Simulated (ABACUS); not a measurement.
Geometry relaxation, with input and output: Sr (part 3 of 3)

Sr (1 atom in the cell); Kohn-Sham DFT of a periodic cell, PBE, PseudoDojo NC SR 0.5 PBE stringent, no spin polarisation (ABACUS 3.10.1); cutoff 1360.57 eV, 7×7×7 k-mesh, fermi-dirac of 0.05 eV. The structure derives from an entry of the Crystallography Open Database.

Geometry of the input (Å; fractional positions):
```
0.0000  3.0423  3.0423
3.0423  0.0000  3.0423
3.0423  3.0423  0.0000
Sr 0.0000  0.0000  0.0000
```

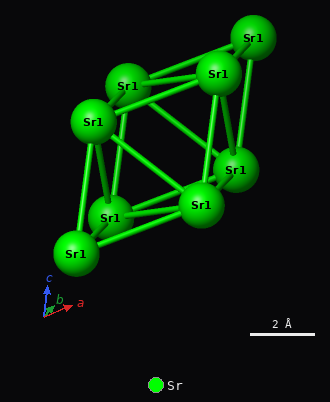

Figure 1. The geometry at step 2 of the log (ball-and-stick view of the cell of the calculation, seen slightly off an axis; atoms are numbered from 1 in the order of the input).

**File mulliken.txt, continued**
```
dz^2                                   0              0.1182
dxz                                    0              0.0275
dyz                                    0              0.0875
dx^2-y^2                               0              0.0647
dxy                                    0              0.0307
SUM OVER M                                            0.3285
dz^2                                   1              0.0808
dxz                                    1              0.0133
dyz                                    1              0.0475
dx^2-y^2                               1              0.0446
dxy                                    1              0.0151
SUM OVER M                                            0.2013
dz^2                                   2              0.0044
dxz                                    2             -0.0004
dyz                                    2              0.0005
dx^2-y^2                               2              0.0032
dxy                                    2             -0.0005
SUM OVER M                                            0.0072
SUM OVER M+Zeta                                       0.5370

fz^3                                   0              0.0020
fxz^2                                  0              0.0013
fyz^2                                  0              0.0055
fzx^2-zy^2                             0              0.0020
fxyz                                   0              0.0004
fx^3-3*xy^2                            0              0.0010
f3yx^2-y^3                             0              0.0030
SUM OVER M                                            0.0152
SUM OVER M+Zeta                                       0.0152

SUM OVER M+Zeta+L                                    10.0000

Total Charge on atom:                 Sr             10.0000
```

**Trajectory as extended XYZ (Å, eV, eV/Å), 5 frames, from step=0 to step=4**
```
1
Lattice="0.0000 3.0423 3.0423 3.0423 0.0000 3.0423 3.0423 3.0423 0.0000" Properties=species:S:1:pos:R:3:forces:R:3 step=0 energy=-931.38424 pressure_GPa=-0.21
Sr    0.0000    0.0000    0.0000    0.0000   0.0000   0.0000
1
Lattice="-0.0000 3.0314 3.0314 3.0314 0.0000 3.0314 3.0314 3.0314 -0.0000" Properties=species:S:1:pos:R:3:forces:R:3 step=1 energy=-931.38484 pressure_GPa=-0.09
Sr    0.0000    0.0000    0.0000    0.0000   0.0000   0.0000
1
Lattice="-0.0000 3.0259 3.0259 3.0259 0.0000 3.0259 3.0259 3.0259 -0.0000" Properties=species:S:1:pos:R:3:forces:R:3 step=2 energy=-931.38494 pressure_GPa=-0.03
Sr    0.0000    0.0000    0.0000    0.0000   0.0000   0.0000
1
Lattice="-0.0000 3.0257 3.0257 3.0257 0.0000 3.0257 3.0257 3.0257 -0.0000" Properties=species:S:1:pos:R:3:forces:R:3 step=3 energy=-931.38494 pressure_GPa=-0.03
Sr    0.0000    0.0000    0.0000    0.0000   0.0000   0.0000
1
Lattice="-0.0000 3.0249 3.0249 3.0249 0.0000 3.0249 3.0249 3.0249 -0.0000" Properties=species:S:1:pos:R:3:forces:R:3 step=4 energy=-931.38494 pressure_GPa=-0.02
Sr    0.0000    0.0000    0.0000    0.0000   0.0000   0.0000
```

**Results in brief**

- outcome: converged
- space group (tolerance 0.01 Å): Fm-3m (225)
- electrons treated: 10
- free energy: −931.3849 eV
- Fermi energy: 5.119 eV
- pressure: −0.02 GPa
- final volume: 55.35 Å³
- largest force (length of the vector) at the end: under 0.001 eV/Å
- final cell: a = 4.278 Å, b = 4.278 Å, c = 4.278 Å, α = 60.00°, β = 60.00°, γ = 60.00°
- hardware: 4 threads of Intel Xeon (Sapphire Rapids), 16 GiB of memory available, shared host
- wall time: 58 s (CPU time 3.9 min)
- peak memory: 0.56 GiB

Points of doubt noted for this run: home made orbitals.
